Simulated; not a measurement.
**Be2C (Fm-3m): convergence test of the plane-wave cutoff**

How high a cutoff does Be2C (Fm-3m) need? Aim: a convergence test of the plane-wave cutoff, for Be2C (Fm-3m), run from a script.

Computed with an electronic-structure code, driven from Python. Level of theory: DFT PBE, plane waves, PAW.

**1. The system**

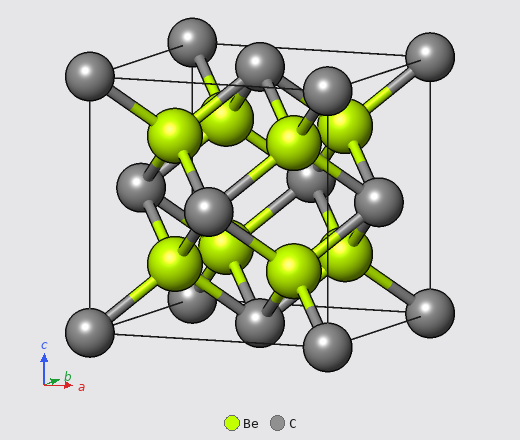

The starting structure, viewed slightly off an axis; beryllium green, carbon grey. The cell is the conventional one. Atoms on cell faces are repeated.

No structure file is read: the coordinates are typed or built in the script.

**2. The code**

be2c_ecut.py

```python
"""Convergence of Be2C with the plane-wave cutoff."""

import dft
import matplotlib.pyplot as plt
import numpy as np


def main() -> None:
    vectors = np.array([
        [0.0, 2.165, 2.165],
        [2.165, 0.0, 2.165],
        [2.165, 2.165, 0.0],
    ])
    crystal = (
        dft.Lattice.of(vectors)
        .atom("Be", (0.25, 0.25, 0.25))
        .atom("Be", (0.75, 0.75, 0.75))
        .atom("C", (0.0, 0.0, 0.0))
    )

    calculation = (
        crystal.calculation()
        .functional(dft.Functional.PBE)
        .kpoints(8)  # sampling of the Brillouin zone
        .occupations(dft.OccupationsMethod.FIXED)  # whole-number filling, right only where there is a gap
    )

    rows = []
    for value in [250, 300, 350, 400, 450, 500]:
        report = calculation.basis(value).run(threads=1).report
        rows.append((value, report["free_energy_ev"] / len(report["lattice"]["sites"]), report["n_iterations"], report["n_pw"]))

    print(" cutoff (eV)   F/atom (eV)    iterations   plane waves")
    for row in rows:
        print(f"{str(row[0]):>12s}  {row[1]:12.5f}  {row[2]:12d}  {row[3]:12d}")

    # the last row is the reference
    for row in rows[:-1]:
        shift = 1000 * (row[1] - rows[-1][1])
        print(f"{row[0]}: {shift:+.2f} meV/atom" + ("  (within 1 meV)" if abs(shift) < 1 else ""))
    plt.figure(figsize=(4.5, 3))
    plt.plot([str(row[0]) for row in rows], [1000 * (row[1] - rows[-1][1]) for row in rows], "o-")
    plt.xlabel("cutoff (eV)")
    plt.ylabel("F - F(last) (meV/atom)")
    plt.tight_layout()
    plt.savefig("ecut.png", dpi=100)


if __name__ == "__main__":
    main()
```

**3. Running it**

The run is started by

```
python be2c_ecut.py
```

The log of the run:

```text
DeckWarning: basis.ecutwfc = 250 eV is below the records' recommended 420 eV, and the density's cutoff is lower with it unless basis.ecutrho_ratio is high enough to keep the records' density cutoff: compare with a run at a higher cutoff
DeckWarning: basis.ecutwfc = 300 eV is below the records' recommended 420 eV, and the density's cutoff is lower with it unless basis.ecutrho_ratio is high enough to keep the records' density cutoff: compare with a run at a higher cutoff
DeckWarning: basis.ecutwfc = 350 eV is below the records' recommended 420 eV, and the density's cutoff is lower with it unless basis.ecutrho_ratio is high enough to keep the records' density cutoff: compare with a run at a higher cutoff
DeckWarning: basis.ecutwfc = 400 eV is below the records' recommended 420 eV, and the density's cutoff is lower with it unless basis.ecutrho_ratio is high enough to keep the records' density cutoff: compare with a run at a higher cutoff
 cutoff (eV)   F/atom (eV)    iterations   plane waves
         250    -145.55082             6           169
         300    -145.67144             6           259
         350    -145.71296             6           307
         400    -145.72264             6           339
         450    -145.72469             6           459
         500    -145.72489             6           531
250: +174.07 meV/atom
300: +53.45 meV/atom
350: +11.93 meV/atom
400: +2.26 meV/atom
450: +0.20 meV/atom  (within 1 meV)
```

(Warnings from the package without file and line.)

It took 3 s on 1 thread of Arm Neoverse V2, shared host; peak memory 0.35 GiB.

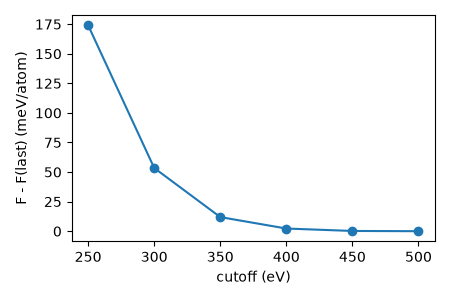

ecut.png, as the script drew it.

**4. The runs side by side**

One row for each of the 6 runs:

```
run  cutoff (eV)  energy from run 6 (meV/atom)  gap on the mesh (eV)  SCF cycles  CPU time (s)
  1          250                        174.07                  1.07           6          0.25
  2          300                         53.45                  1.17           6          0.22
  3          350                         11.93                  1.16           6          0.24
  4          400                          2.26                  1.17           6          0.29
  5          450                          0.20                  1.17           6          0.32
  6          500                          0.00                  1.17           6          0.33
```

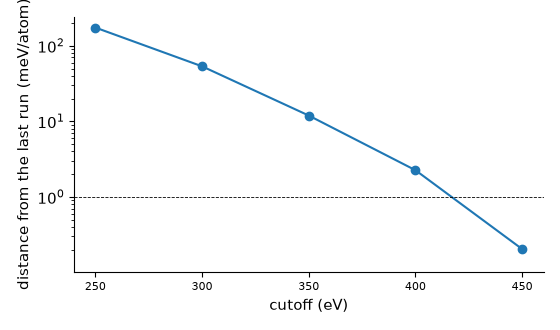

How far each run lies from the last one; the dashed line marks 1 meV/atom.

**5. Results**

| quantity | value |
| --- | --- |
| runs compared | 6 |
| last run but one, from the last | +0.20 meV/atom |
| within 5 meV/atom of the last run from | 400 |

Runs 1, 2, 3, 4: each has a cutoff under the recommended one; the sweep itself shows how far that matters. From 450 eV on it stays within 1 meV an atom of the value at 500 eV; the first row (250 eV) is off by 174.1 meV and the last but one by 0.20 meV. The energy falls steadily, as expected when plane waves are added. Shifts are counted from the last row, which is itself no proven limit.
